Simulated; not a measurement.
Start from this file.

```
CELL_PARAMETERS angstrom
3.99474 0.00000 0.00000
0.00000 3.99474 0.00000
0.00000 0.00000 3.99474
ATOMIC_POSITIONS crystal
Mg 0.00000 0.00000 0.00000
Mg 0.50000 0.50000 0.50000
```

**Before looking at a picture, describe the arrangement of atoms.**

The element is magnesium. The structure has Im-3m (No. 229) symmetry and a body-centred cubic lattice. The prototype is body-centred cubic (W type). The cell holds two atoms. The coordination shell of Mg holds eight Mg in a cubic arrangement at 3.46 Å. The bonds build a three-dimensional framework.

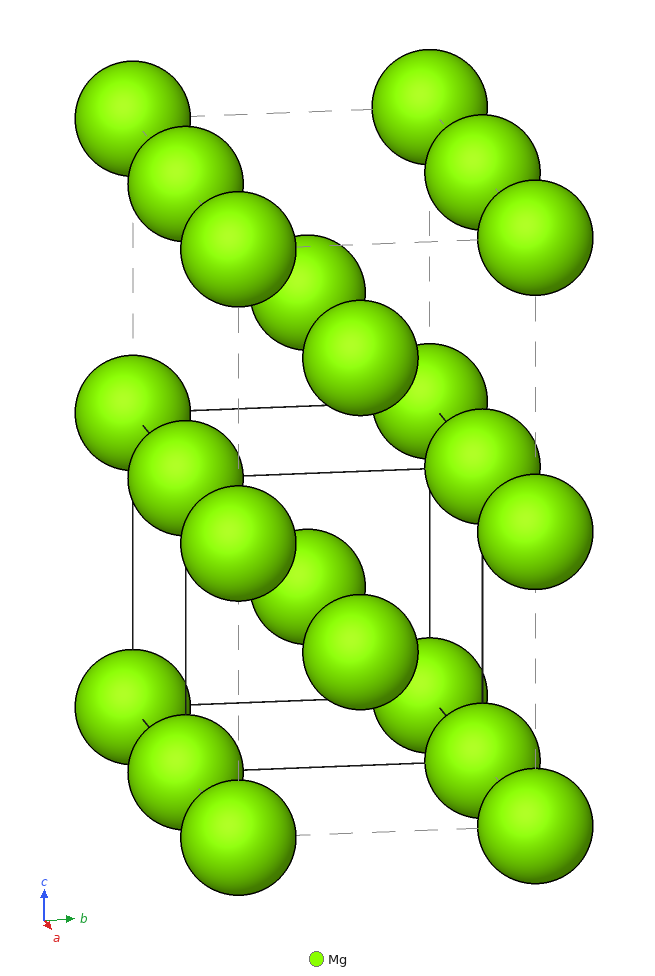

The figure gives a spheres-only picture of the atoms, viewed slightly off an axis. A block of 2×1×2 cells is shown, with one conventional unit cell in solid outline.

Provenance: a measured structure from the Crystallography Open Database, with elements exchanged, so it need not be a known form of the compound. The cell was then strained or its atoms displaced on purpose. It was run through an electronic-structure code as a DFT input.

At this level of theory the cell isn't at rest (stretched, at -6 GPa), so its distances can differ from those at equilibrium, the more so the softer the solid.

Run time: the PBE single point behind this took 2.4 s of wall time on one thread (processor not recorded). The command was `dft run input.yaml --threads 1 --pin off --max-ram 1331MiB --backend cpu --events-out ev --progress --plain --runs-dir out`. The program was a development build.
